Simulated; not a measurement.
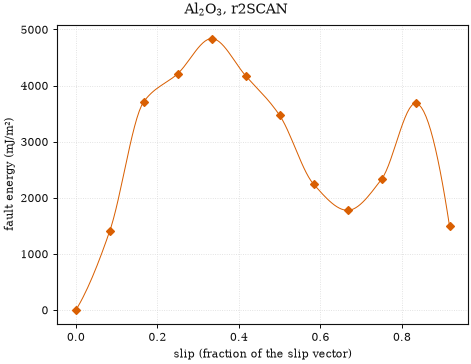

Plotted: fault energy against slip for Al₂O₃, space group R-3 (No. 148).

Starting cell:
```
CELL_PARAMETERS angstrom
-4.80185 0.00000 0.00000
-2.40092 -4.15852 0.00000
-2.40092 -1.38617 8.93689
ATOMIC_POSITIONS crystal
Al 0.50000 0.50000 0.18115
Al 0.00000 0.00000 0.68115
Al 0.25000 0.25000 0.93115
Al 0.75000 0.75000 0.43115
Al 0.15337 0.15337 0.22103
Al 0.65337 0.65337 0.72103
Al 0.34663 0.34663 0.64127
Al 0.84663 0.84663 0.14127
O 0.99539 0.60833 0.79341
O 0.49539 0.10833 0.29341
O 0.89167 0.21598 0.06889
O 0.39167 0.71598 0.56889
O 0.21598 0.50461 0.06889
O 0.71598 0.00461 0.56889
O 0.28402 0.99539 0.79341
O 0.78402 0.49539 0.29341
O 0.60833 0.28402 0.79341
O 0.10833 0.78402 0.29341
O 0.50461 0.89167 0.06889
O 0.00461 0.39167 0.56889
```

Calculation: rigid slide of a crystal across a plane by tilting cell vector c, one fault a cell, unrelaxed, by plane-wave density functional theory with PAW datasets, free energies less that of the undisturbed cell; scalar-relativistic. Level: r2SCAN, no spin polarisation.

```tsv
setting	value
wave cutoff	500 eV
k mesh	6×6×3
occupations	Gaussian
smearing width	0.05 eV
k shift	(0, 0, 0) (mesh steps)
start	relaxed
height of the cut	0 (fraction of cell vector c)
slip vector	(1, 1) (multiples of cell vectors a and b)
```

From this curve and the settings, what does the calculation give for the shear traction and gap on the k mesh at the same points?

The shear traction goes from 0.00 GPa at slip 0.0000 to −41.75 GPa at 0.9167, not monotonically, with a high of 38.55 GPa at 0.0833. The gap on the k mesh stays open and runs from 6.893 eV at slip 0.0000 to 6.367 eV at 0.9167, with its least value, 4.910 eV, at 0.2500.

```tsv
slip (fraction of the slip vector)	shear traction (GPa)	gap on the k mesh (eV)
0.0000	0.00	6.893
0.0833	38.55	6.387
0.1667	15.03	5.526
0.2500	10.16	4.910
0.3333	0.01	5.356
0.4167	-12.36	4.964
0.5000	-13.12	5.369
0.5833	-15.41	5.879
0.6667	0.00	6.367
0.7500	19.76	5.938
0.8333	-0.78	5.809
0.9167	-41.75	6.367
```

Caveats: odd k mesh can miss points on the zone edge.

Time and hardware: 12 of the runs behind this (r2SCAN single point; inputs of 20 atoms) took 40 to 70 s of wall time each (median 50 s), on 2 threads of Intel Xeon Platinum 8375C (Ice Lake). Launch command: `dft run input.yaml --threads 2 --pin off --max-ram 5120MiB --backend cpu --events-out ev --progress --plain --runs-dir out`. The hosts were shared, and the program was a development build.
